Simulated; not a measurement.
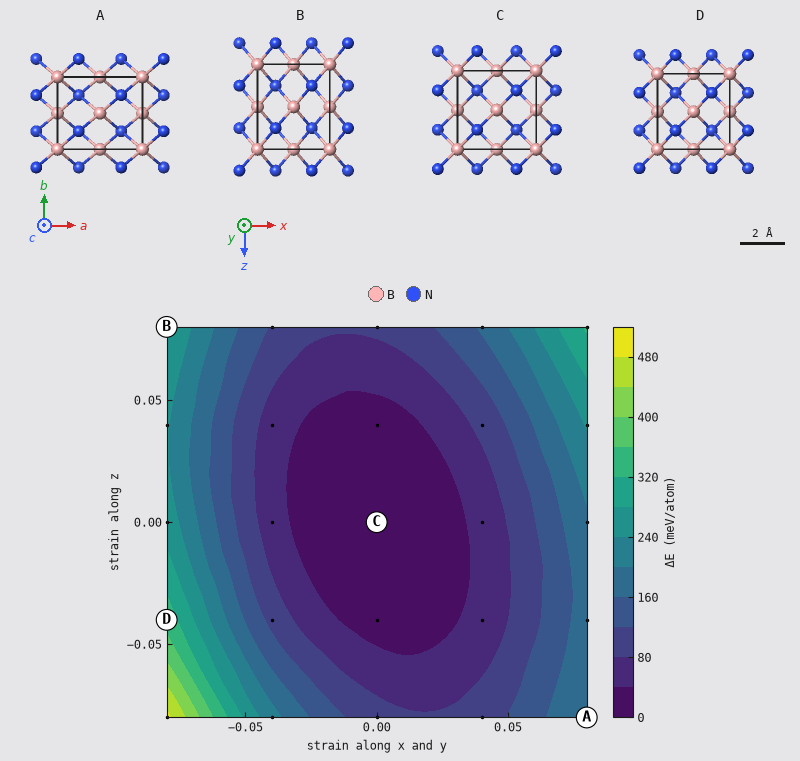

Energy scan for crystalline BN (F-43m), in which the cell is strained equally along x and y and separately along z, with the atoms kept at their fractional coordinates. x, y and z are the Cartesian axes of the input. The map is interpolated between the computed points (dots). The lettered frames are marked on it. Style: ball-and-stick. Shown: the conventional cell (4 times the calculation's cell), along the c axis. Lengths and directions refer to the drawn axes.

The calculation used DFT PBE, scalar-relativistic, plane waves, PAW. (plane-wave cutoff 420 eV; k-point mesh 12 × 12 × 12; occupations gaussian; smearing width 0.05 eV; no spin polarisation). Energies (free energies at the smearing named) are counted from the cell as listed in its source, which wasn't relaxed.

Q: Describe the energy landscape.

A: In pairs of (strain along x and y; strain along z): the lowest computed point lies at (0.000, 0.000) (0 meV/atom), the highest at (−0.080, −0.080) (491 meV/atom). The valley is tilted: raising the in-plane strain is made harder by raising the strain along z. Over the ranges scanned the energy rises more along the first axis, the in-plane strain. The pressure runs from −55.7 GPa at (0.080, 0.080) to 145.3 GPa at (−0.080, −0.080). The frames lie at A (0.080, −0.080): 202 meV/atom, B (−0.080, 0.080): 280 meV/atom, C (0.000, 0.000): 0 meV/atom, D (−0.080, −0.040): 344 meV/atom.

The computed points:

Rows: strain along x and y; columns: strain along z; values in meV/atom.

|  | −0.080 | −0.040 | 0.000 | 0.040 | 0.080 |
| --- | --- | --- | --- | --- | --- |
| −0.080 | 491 | 344 | 264 | 245 | 280 |
| −0.040 | 216 | 109 | 60 | 64 | 116 |
| 0.000 | 97 | 23 | 0 | 23 | 88 |
| 0.040 | 101 | 55 | 53 | 91 | 166 |
| 0.080 | 202 | 179 | 194 | 243 | 325 |

Time and hardware: 25 of the runs behind this (PBE single point; inputs of 2 atoms) took 0.98 to 6 s of wall time each (median 3.9 s), on one thread of Intel Xeon Platinum 8259CL (Skylake/Cascade Lake) or Intel Xeon at 2.5 GHz (Skylake/Cascade Lake). Launch command: `dft run input.yaml --threads 1 --pin off --max-ram 2560MiB --backend cpu --events-out ev --progress --plain --runs-dir out`. The hosts were shared, and the program was a development build.
